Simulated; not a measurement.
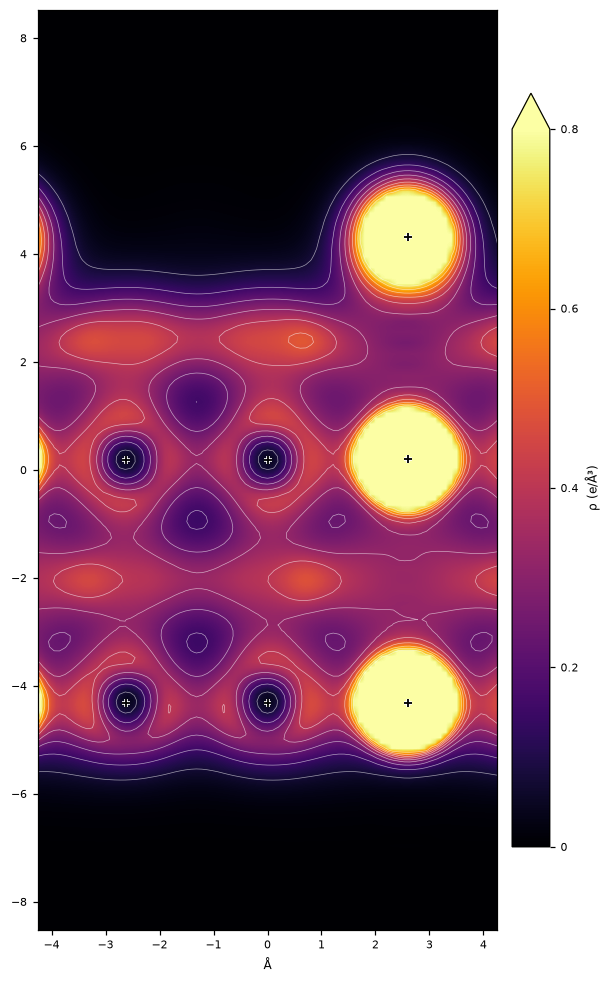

The valence charge density (pseudo) on a plane through atoms (crosses mark nuclei in the plane).

The calculation used DFT PBEsol, scalar-relativistic, plane waves, PAW.

Candidates:
A. TiSi$_{2}$ (slab), a = 3.52 Å, b = 3.56 Å, c = 28.38 Å, α = 90.00°, β = 90.00°, γ = 90.00°. Relaxed with some atoms or directions held in place (force components of up to 0.9 eV/Å remain); computed without spin polarisation.
B. Si$_{8}$Mo$_{4}$Se (slab), a = 4.51 Å, b = 4.51 Å, c = 25.77 Å, α = 90.00°, β = 90.00°, γ = 119.98°. Relaxed with some atoms or directions held in place (force components of up to 1.6 eV/Å remain); computed without spin polarisation.

Q: Which candidate gave the map?

A: Candidate B: Si$_{8}$Mo$_{4}$Se on the (110) plane of the calculation cell, a cut from vacuum to vacuum, which holds Si, Mo and Se.

Run times: of two timed runs behind this (PBEsol relaxation; inputs of 12 to 13 atoms), the shorter needed 4.1 min of wall time and the longer 14 min, on one thread of Intel Xeon Platinum 8375C (Ice Lake). The hosts were shared, and the program was a development build.
